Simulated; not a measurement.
## Run report: C, geometry relaxation (part 2 of 2)

C (P6/mmm, 2 atoms in the cell); DFT PBE+D3(BJ), scalar-relativistic, plane waves, PAW, no spin polarisation; cutoff 420 eV, 18×18×6 k-mesh, Gaussian smearing of 0.1 eV. The structure derives from a Materials Project entry.

Geometry of the input (Å; fractional positions):
```
2.4562  0.0000  0.0000
-1.2281  2.1271  0.0000
0.0000  0.0000  8.5238
C  0.3333  0.6667  0.0000
C  0.6667  0.3333  0.0000
```

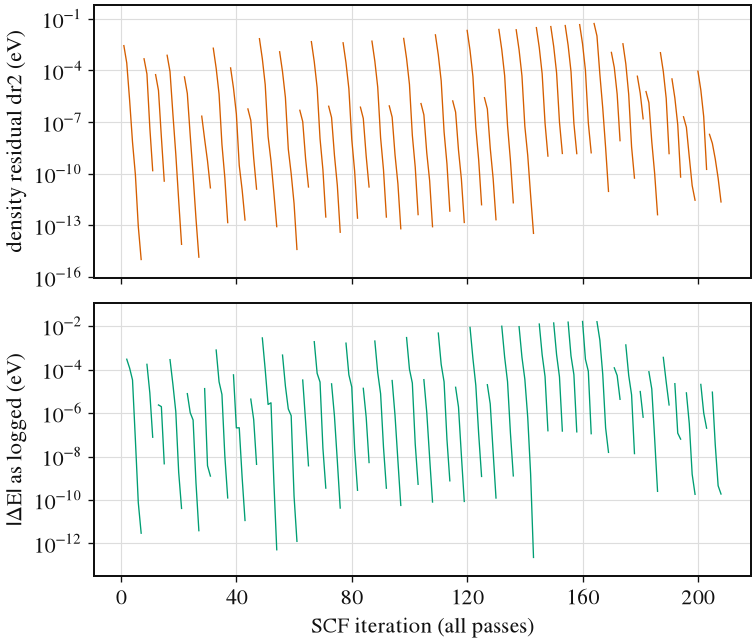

Convergence of the self-consistent field: density residual dr2 and size of the energy change against the SCF iteration. The dotted lines part the SCF passes of the relaxation: geometry steps, rejected trials and re-solves on a re-selected basis. The 40 passes take 3 to 7 iterations each, 208 in all.

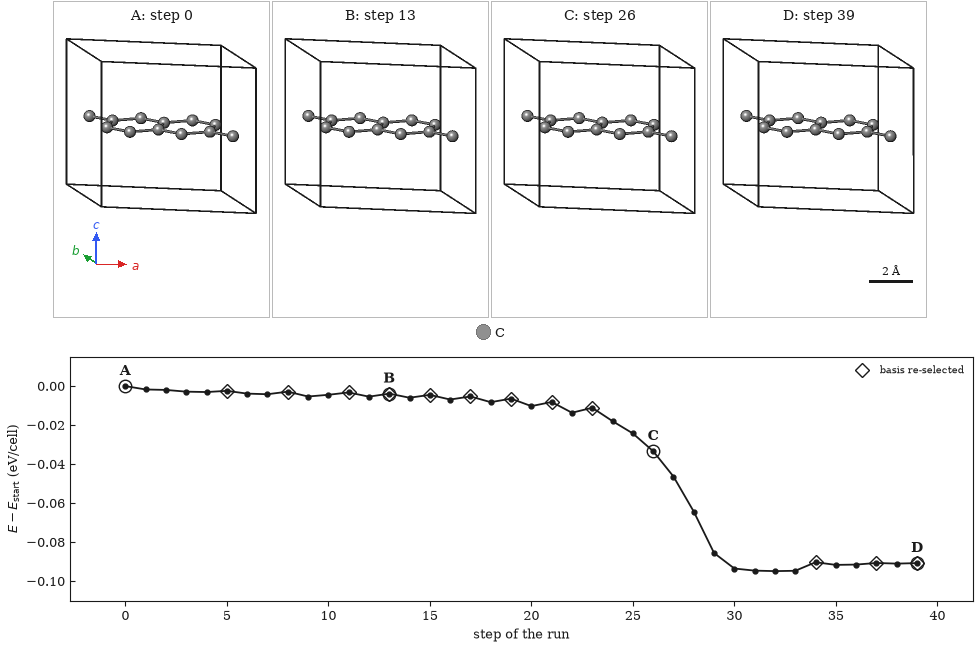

Frames of the relaxation (ball-and-stick view of the 3 × 2 repeat of the cell, with the vacuum cut short, seen slightly off an axis) above the curves, on which the letters mark them (the first geometry is step 0 here and step 1 in the log).

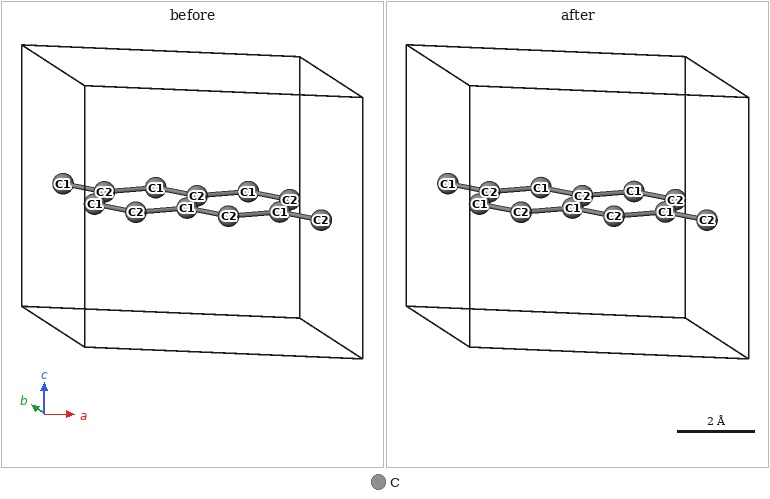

Before (left) and after (right) the relaxation, at one scale (ball-and-stick view of the 3 × 2 repeat of the cell, with the vacuum cut short, seen slightly off an axis). The energy falls by 91.0 meV per cell of the calculation in 27 geometry steps. All forces vanish by symmetry, so only the cell relaxes. 11 further SCFs at an unchanged geometry re-selected the plane-wave basis for the new cell. The atoms keep their places relative to the cell (all moves are under 0.005 Å). In the plane the drawn cell goes a 7.369 → 7.394 Å (+0.3 %), b 4.912 → 4.929 Å (+0.3 %). Among the contacts that change: C1–C2 1.418 → 1.423 Å. The space group stays P6/mmm (No. 191). The energy change given includes the shifts at the re-selections in mid-walk, which come without any move. A last SCF at the same geometry on a re-selected plane-wave basis shifts the energy by +0.3 meV per cell of the calculation. (Atoms are counted from 1 in the order of the input.)

```
basis re-selected at this cell: Δ(F+E_penalty+E_count) = +2.609e-4 eV, ΔP = -0.014 GPa vs the last step (what re-selecting the basis moved, of the pressure what is left beyond the Pulay correction that the steps carried, after the strain that the cell walked since its last selection, with what the two solves' SCF thresholds leave and, on support functions, any second-order correction that the steps lacked; it is no measure of the basis error at this ecutwfc). This SCF's stress stands 4.39e-2 GPa from its target on what of the cell is left free (relax.cell.stress_tol is 5.00e-2 GPa) and its largest allowed force component is 5.92e-16 eV/Å (relax.f_tol is 5.00e-3 eV/Å): within both
SCF converged after 5 iterations
Free energy (F): -502.153290 eV
Harris-Foulkes:  -502.153290 eV  (|F-HF|=2.05e-11)
Internal energy: -502.153288 eV  (E = F + TS)
E sigma→0 (E₀):  -502.153289 eV
Entropy (-TS):   -0.000002 eV (-0.001 meV/atom)
Fermi energy:    6.340334 eV
--- Per-component energies (eV) ---
  E_band       = -22.393426
  E_kinetic    = 181.888366
  E_local      = -339.302299  (includes V_loc(G=0)·N_el)
  E_nonlocal   = 54.614047
  E_hartree    = 106.451127
  E_xc         = -96.019342
  E_vxc        = -118.880643  (∫ρ·V_xc dr)
  E_paw        = -198.694619  (= ΣΔE_a)
  E_vpaw       = -13.615143  (= ΣTr[D̂ρ^β])
  E_aug_tail   = 0.000015  (compensation charges beyond the density's cutoff)
  E_ewald      = -210.800150
  E_disp       = -0.290434  (pairwise vdW)
  E_smearing   = -0.000002  (= −TS)
  E_closure    = 0.000000  (closes the sum)
  Σ components = -502.153290   (vs F -502.153290, Δ=0.00e0)
--- Forces (eV/Å), atoms counted from 1 ---
  atom   1  C      0.00000000    -0.00000000    -0.00000000
  atom   2  C      0.00000000     0.00000000     0.00000000
  max |Σ_I F_I| component: 7.40e-17 eV/Å
--- Stress (GPa, compression-positive) ---
       -0.013224       0.000000       0.000000
        0.000000      -0.013224       0.000000
        0.000000       0.000000      -0.043909
  P = ⅓ Tr σ = -0.0235 GPa (-0.235 kbar)
--- Band table (eV; the first three rows and the last of 148) ---
  k-point 0: bands = ["-13.2712", "-0.5271", "3.3065", "3.3065", "10.1829", "14.6644", "14.6644", "17.9183"]
  k-point 1: bands = ["-13.2266", "-0.9341", "3.3095", "3.3095", "11.2333", "14.6783", "14.6783", "17.8346"]
  k-point 2: bands = ["-13.1344", "-1.6408", "3.3187", "3.3187", "13.7165", "14.7090", "14.7090", "17.7071"]
  k-point 147: bands = ["-6.1967", "-6.1967", "-4.1822", "5.8957", "5.8957", "15.5953", "21.0196", "21.0196"]
--- Relaxed structure (28 steps of the walk, 28 accepted, 12 SCFs on fresh bases) ---
  F+E_penalty+E_count = -502.15329002 eV   max|allowed force component| = 5.921e-16 eV/Å   (the final SCF, on the basis selected at the relaxed cell)
  cell:  # Å, volume = 18.7684 Å³
    - [2.4647380961170864, 0.0, 0.0]
    - [-1.2323690480585432, 2.1345258049126885, 0.0]
    - [0.0, 0.0, 3.5674261305124397]
  atoms:
    - { symbol: C, position: [0.33333333333333326, 0.6666666666666665, 0.0] }
    - { symbol: C, position: [0.6666666666666666, 0.33333333333333326, 0.0] }
```

Trajectory as extended XYZ (Å, eV, eV/Å), 26 of the 40 frames kept, from step=1 to step=40
```
2
Lattice="2.4562 0.0000 0.0000 -1.2281 2.1271 0.0000 0.0000 0.0000 8.5238" Properties=species:S:1:pos:R:3:forces:R:3 step=1 energy=-502.06256 pressure_GPa=1.31
C     0.0000    1.4181    0.0000    0.0000   0.0000   0.0000
C     1.2281    0.7090    0.0000    0.0000   0.0000   0.0000
2
Lattice="2.4657 0.0000 0.0000 -1.2328 2.1353 0.0000 0.0000 0.0000 8.4974" Properties=species:S:1:pos:R:3:forces:R:3 step=3 energy=-502.06452 pressure_GPa=-0.02
C     0.0000    1.4236    0.0000    0.0000   0.0000   0.0000
C     1.2328    0.7118    0.0000    0.0000   0.0000   0.0000
2
Lattice="2.4657 0.0000 0.0000 -1.2328 2.1353 0.0000 0.0000 0.0000 8.3993" Properties=species:S:1:pos:R:3:forces:R:3 step=4 energy=-502.06541 pressure_GPa=0.01
C     0.0000    1.4236    0.0000    0.0000   0.0000   0.0000
C     1.2328    0.7118    0.0000    0.0000   0.0000   0.0000
2
Lattice="2.4657 0.0000 0.0000 -1.2329 2.1354 0.0000 0.0000 0.0000 8.3757" Properties=species:S:1:pos:R:3:forces:R:3 step=6 energy=-502.06500 pressure_GPa=-0.02
C     0.0000    1.4236    0.0000    0.0000   0.0000   0.0000
C     1.2329    0.7118    0.0000    0.0000   0.0000   0.0000
2
Lattice="2.4658 0.0000 0.0000 -1.2329 2.1355 0.0000 0.0000 0.0000 8.2192" Properties=species:S:1:pos:R:3:forces:R:3 step=7 energy=-502.06641 pressure_GPa=-0.02
C     0.0000    1.4237    0.0000    0.0000   0.0000   0.0000
C     1.2329    0.7118    0.0000    0.0000   0.0000   0.0000
2
Lattice="2.4657 0.0000 0.0000 -1.2329 2.1354 0.0000 0.0000 0.0000 8.1793" Properties=species:S:1:pos:R:3:forces:R:3 step=9 energy=-502.06541 pressure_GPa=-0.02
C     0.0000    1.4236    0.0000    0.0000   0.0000   0.0000
C     1.2329    0.7118    0.0000    0.0000   0.0000   0.0000
2
Lattice="2.4657 0.0000 0.0000 -1.2329 2.1354 0.0000 0.0000 0.0000 7.8925" Properties=species:S:1:pos:R:3:forces:R:3 step=10 energy=-502.06790 pressure_GPa=0.04
C     0.0000    1.4236    0.0000    0.0000   0.0000   0.0000
C     1.2329    0.7118    0.0000    0.0000   0.0000   0.0000
2
Lattice="2.4658 0.0000 0.0000 -1.2329 2.1355 0.0000 0.0000 0.0000 8.0065" Properties=species:S:1:pos:R:3:forces:R:3 step=12 energy=-502.06581 pressure_GPa=-0.04
C     0.0000    1.4236    0.0000    0.0000   0.0000   0.0000
C     1.2329    0.7118    0.0000    0.0000   0.0000   0.0000
2
Lattice="2.4658 0.0000 0.0000 -1.2329 2.1354 0.0000 0.0000 0.0000 7.7759" Properties=species:S:1:pos:R:3:forces:R:3 step=13 energy=-502.06797 pressure_GPa=0.02
C     0.0000    1.4236    0.0000    0.0000   0.0000   0.0000
C     1.2329    0.7118    0.0000    0.0000   0.0000   0.0000
2
Lattice="2.4658 0.0000 0.0000 -1.2329 2.1355 0.0000 0.0000 0.0000 7.5682" Properties=species:S:1:pos:R:3:forces:R:3 step=15 energy=-502.06852 pressure_GPa=0.01
C     0.0000    1.4237    0.0000    0.0000   0.0000   0.0000
C     1.2329    0.7118    0.0000    0.0000   0.0000   0.0000
2
Lattice="2.4659 0.0000 0.0000 -1.2329 2.1355 0.0000 0.0000 0.0000 7.3422" Properties=species:S:1:pos:R:3:forces:R:3 step=17 energy=-502.06945 pressure_GPa=0.00
C     0.0000    1.4237    0.0000    0.0000   0.0000   0.0000
C     1.2329    0.7118    0.0000    0.0000   0.0000   0.0000
2
Lattice="2.4659 0.0000 0.0000 -1.2329 2.1355 0.0000 0.0000 0.0000 7.3422" Properties=species:S:1:pos:R:3:forces:R:3 step=18 energy=-502.06786 pressure_GPa=-0.06
C     0.0000    1.4237    0.0000    0.0000   0.0000   0.0000
C     1.2329    0.7118    0.0000    0.0000   0.0000   0.0000
2
Lattice="2.4659 0.0000 0.0000 -1.2330 2.1355 0.0000 0.0000 0.0000 7.0795" Properties=species:S:1:pos:R:3:forces:R:3 step=20 energy=-502.06898 pressure_GPa=-0.08
C     0.0000    1.4237    0.0000    0.0000   0.0000   0.0000
C     1.2330    0.7118    0.0000    0.0000   0.0000   0.0000
2
Lattice="2.4659 0.0000 0.0000 -1.2330 2.1356 0.0000 0.0000 0.0000 6.7573" Properties=species:S:1:pos:R:3:forces:R:3 step=21 energy=-502.07283 pressure_GPa=-0.00
C     0.0000    1.4237    0.0000    0.0000   0.0000   0.0000
C     1.2330    0.7119    0.0000    0.0000   0.0000   0.0000
2
Lattice="2.4660 0.0000 0.0000 -1.2330 2.1356 0.0000 0.0000 0.0000 6.3418" Properties=species:S:1:pos:R:3:forces:R:3 step=23 energy=-502.07621 pressure_GPa=-0.01
C     0.0000    1.4237    0.0000    0.0000   0.0000   0.0000
C     1.2330    0.7119    0.0000    0.0000   0.0000   0.0000
2
Lattice="2.4660 0.0000 0.0000 -1.2330 2.1356 0.0000 0.0000 0.0000 6.3418" Properties=species:S:1:pos:R:3:forces:R:3 step=24 energy=-502.07367 pressure_GPa=-0.13
C     0.0000    1.4237    0.0000    0.0000   0.0000   0.0000
C     1.2330    0.7119    0.0000    0.0000   0.0000   0.0000
2
Lattice="2.4662 0.0000 0.0000 -1.2331 2.1358 0.0000 0.0000 0.0000 5.5437" Properties=species:S:1:pos:R:3:forces:R:3 step=26 energy=-502.08682 pressure_GPa=-0.08
C     0.0000    1.4238    0.0000    0.0000   0.0000   0.0000
C     1.2331    0.7119    0.0000    0.0000   0.0000   0.0000
2
Lattice="2.4664 0.0000 0.0000 -1.2332 2.1360 0.0000 0.0000 0.0000 4.7127" Properties=species:S:1:pos:R:3:forces:R:3 step=28 energy=-502.10890 pressure_GPa=-0.30
C     0.0000    1.4240    0.0000    0.0000   0.0000   0.0000
C     1.2332    0.7120    0.0000    0.0000   0.0000   0.0000
2
Lattice="2.4664 0.0000 0.0000 -1.2332 2.1360 0.0000 0.0000 0.0000 4.2971" Properties=species:S:1:pos:R:3:forces:R:3 step=29 energy=-502.12689 pressure_GPa=-0.45
C     0.0000    1.4240    0.0000    0.0000   0.0000   0.0000
C     1.2332    0.7120    0.0000    0.0000   0.0000   0.0000
2
Lattice="2.4658 0.0000 0.0000 -1.2329 2.1354 0.0000 0.0000 0.0000 3.4661" Properties=species:S:1:pos:R:3:forces:R:3 step=31 energy=-502.15607 pressure_GPa=0.21
C     0.0000    1.4236    0.0000    0.0000   0.0000   0.0000
C     1.2329    0.7118    0.0000    0.0000   0.0000   0.0000
2
Lattice="2.4593 0.0000 0.0000 -1.2297 2.1298 0.0000 0.0000 0.0000 3.5516" Properties=species:S:1:pos:R:3:forces:R:3 step=32 energy=-502.15714 pressure_GPa=2.18
C     0.0000    1.4199    0.0000    0.0000   0.0000   0.0000
C     1.2297    0.7099    0.0000    0.0000   0.0000   0.0000
2
Lattice="2.4653 0.0000 0.0000 -1.2327 2.1350 0.0000 0.0000 0.0000 3.6256" Properties=species:S:1:pos:R:3:forces:R:3 step=34 energy=-502.15722 pressure_GPa=0.01
C     0.0000    1.4234    0.0000    0.0000   0.0000   0.0000
C     1.2327    0.7117    0.0000    0.0000   0.0000   0.0000
2
Lattice="2.4653 0.0000 0.0000 -1.2327 2.1350 0.0000 0.0000 0.0000 3.6256" Properties=species:S:1:pos:R:3:forces:R:3 step=35 energy=-502.15285 pressure_GPa=-0.29
C     0.0000    1.4234    0.0000    0.0000   0.0000   0.0000
C     1.2327    0.7117    0.0000    0.0000   0.0000   0.0000
2
Lattice="2.4648 0.0000 0.0000 -1.2324 2.1346 0.0000 0.0000 0.0000 3.5827" Properties=species:S:1:pos:R:3:forces:R:3 step=37 energy=-502.15404 pressure_GPa=-0.00
C     0.0000    1.4231    0.0000    0.0000   0.0000   0.0000
C     1.2324    0.7115    0.0000    0.0000   0.0000   0.0000
2
Lattice="2.4648 0.0000 0.0000 -1.2324 2.1346 0.0000 0.0000 0.0000 3.5827" Properties=species:S:1:pos:R:3:forces:R:3 step=38 energy=-502.15322 pressure_GPa=-0.07
C     0.0000    1.4231    0.0000    0.0000   0.0000   0.0000
C     1.2324    0.7115    0.0000    0.0000   0.0000   0.0000
2
Lattice="2.4647 0.0000 0.0000 -1.2324 2.1345 0.0000 0.0000 0.0000 3.5674" Properties=species:S:1:pos:R:3:forces:R:3 step=40 energy=-502.15329 pressure_GPa=-0.02
C     0.0000    1.4230    0.0000    0.0000   0.0000   0.0000
C     1.2324    0.7115    0.0000    0.0000   0.0000   0.0000
```

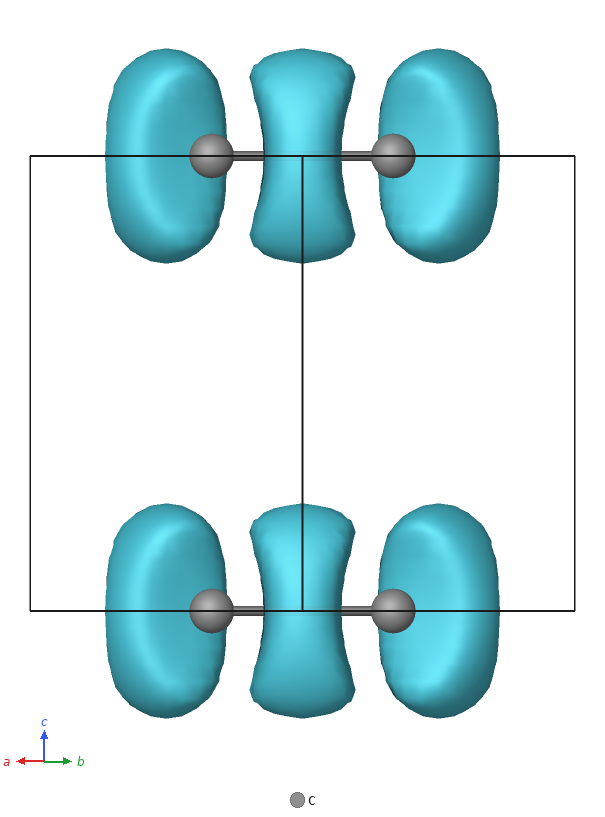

Isosurface of the ELF at 0.7 (cyan), seen along [110]. Only the valence region is drawn (cores and ρ < 0.01 e/Å³ removed). Sticks mark near contacts. The outline is the cell set on symmetry axes. The ELF exceeds this value in three regions between bonded C–C atoms (shared pairs), counted in one cell of 2 atoms. Profiles from the grid: C–C (1.42 Å): the ELF peaks at about 0.95 between the atoms, which marks localised, shared-pair bonding. The plotted fields are those of the smooth pseudo-waves, so they aren't physical inside the PAW spheres.

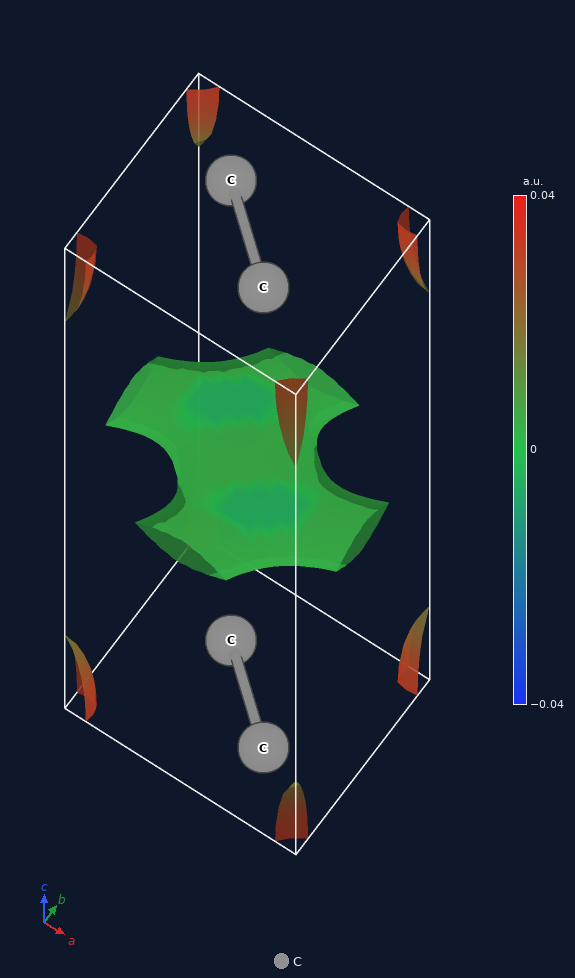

Non-covalent interaction (NCI) plot: the surface where the reduced density gradient is 0.5, for densities under 0.05 a.u., coloured by sign(λ₂)ρ; seen at an oblique angle. The outline is the cell set on symmetry axes. Sheets between layers or molecules: weak, van der Waals-like contact (green); inside the ring or cage of C: steric crowding (red).

Time and hardware: a run of the PBE+D3(BJ) cell relaxation behind this (2 atoms in its input) needed 27 s on 4 threads of AMD EPYC 7B13 (Zen 3), with a peak memory of 0.42 GiB. Command: `dft run input.yaml --threads 4 --pin off --max-ram 8192MiB --backend cpu --events-out ev --progress --plain --runs-dir out`. The host was shared, so the time is rough. The program was a development build.
